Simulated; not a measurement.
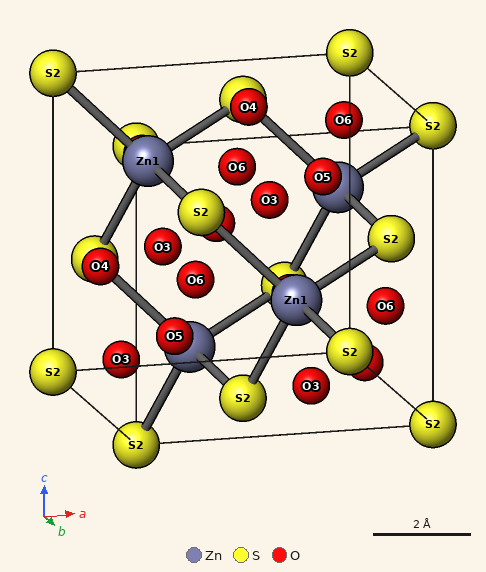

Solid ZnSO₄ (a generated structure, set up in F-43m) (coarse preliminary run), before the relaxation. The picture is a ball-and-stick view of the conventional cell (4 times the calculation's cell), seen from a free direction. Lengths and directions refer to the drawn axes.

Method: DFT PBE, scalar-relativistic, plane waves, PAW.

Input
```yaml
crystal:
  lattice:
    - [0.0, 3.1831755725, 3.1831755725]
    - [3.1831755725, 0.0, 3.1831755725]
    - [3.1831755725, 3.1831755725, 0.0]
  atoms:
    - { symbol: Zn, position: [0.25, 0.25, 0.25] }
    - { symbol: S, position: [0.0, 0.0, 0.0], spin: 0.21 }
    - { symbol: O, position: [0.6248635275, 0.6248635275, 0.6248635275], spin: 1.05 }
    - { symbol: O, position: [0.1254094176, 0.6248635275, 0.6248635275], spin: 1.05 }
    - { symbol: O, position: [0.6248635275, 0.1254094176, 0.6248635275], spin: 1.05 }
    - { symbol: O, position: [0.6248635275, 0.6248635275, 0.1254094176], spin: 1.05 }
basis:
  ecutwfc: 420
kpoints:
  mp_grid: { grid: [6, 6, 6] }
hamiltonian:
  xc: pbe
scf:
  occupations: { method: gaussian, width: 0.1 }
  lower_state_search: "off"
output:
  forces: true
  stress: true
  eigenvalues: true
  populations: true
magnetization:
  spin_polarized: true
relax:
  adjacent_minimum: "off"
  f_tol: 0.04
  max_steps: 70
  cell: { stress_tol: 0.4 }
```

Run as
```bash
dft run input.yaml --threads 1 --pin off --max-ram 2560MiB --backend cpu --events-out ev --progress --plain --runs-dir out
```

Predict the outcome.

Answer. After 2 accepted moves (3 points after the start) the energy has fallen by 5.5 meV per atom. Largest force component: 0.093 eV/Å at the start, 0.028 eV/Å at the end. Pressure: −3.68 GPa at the start and −0.10 GPa at the end. At 1 point the geometry stayed and the basis and grid were re-selected for the new cell (energy shift of 1.5 meV per atom at most each time). The largest moves relative to the cell, 0.016 Å, are those of O3, O4, O5 and O6. O5 goes along [1 −1 −1]. S and Zn stay in place. Cell: a = b = c 6.366 → 6.296 Å (−1.1 %). Volume −3.3 %. Near-neighbour distances that change, for instance: Zn1–S2 2.757 → 2.726 Å. The space group stays F-43m (No. 216). The run may lie on a higher electronic state than the lowest, so the end point isn't shown to be the ground-state structure. Cost: 71 s on 1 thread of Arm Neoverse V2, on a shared host, peak memory 0.46 GiB.

Step by step:

```csv
step,"E − E(0), meV/atom","largest force component, eV/Å","pressure, GPa","volume, Å³/atom",note
0,0.00,0.0928,-3.68,10.751,
1,-6.39,0.0642,-0.25,10.429,
2,-7.05,0.0283,0.18,10.397,
3,-5.50,0.0285,-0.10,10.397,"same geometry, new basis"
```

The structure at the end:

```
CELL_PARAMETERS angstrom
0.00000 3.14782 3.14782
3.14782 0.00000 3.14782
3.14782 3.14782 0.00000
ATOMIC_POSITIONS crystal
Zn 0.25000 0.25000 0.25000
S 0.00000 0.00000 0.00000
O 0.62343 0.62343 0.62343
O 0.12972 0.62343 0.62343
O 0.62343 0.12972 0.62343
O 0.62343 0.62343 0.12972
```

The end point in the same view:

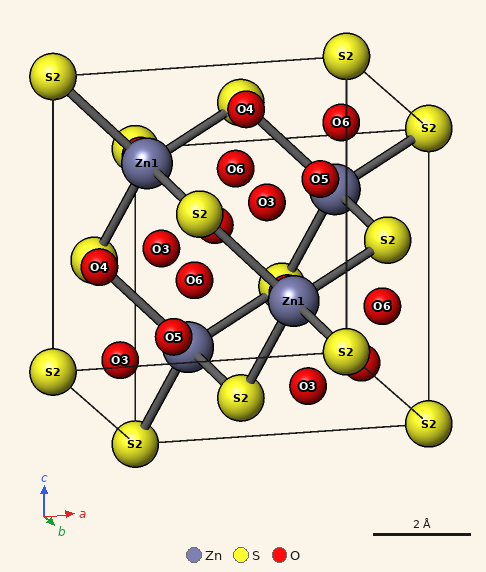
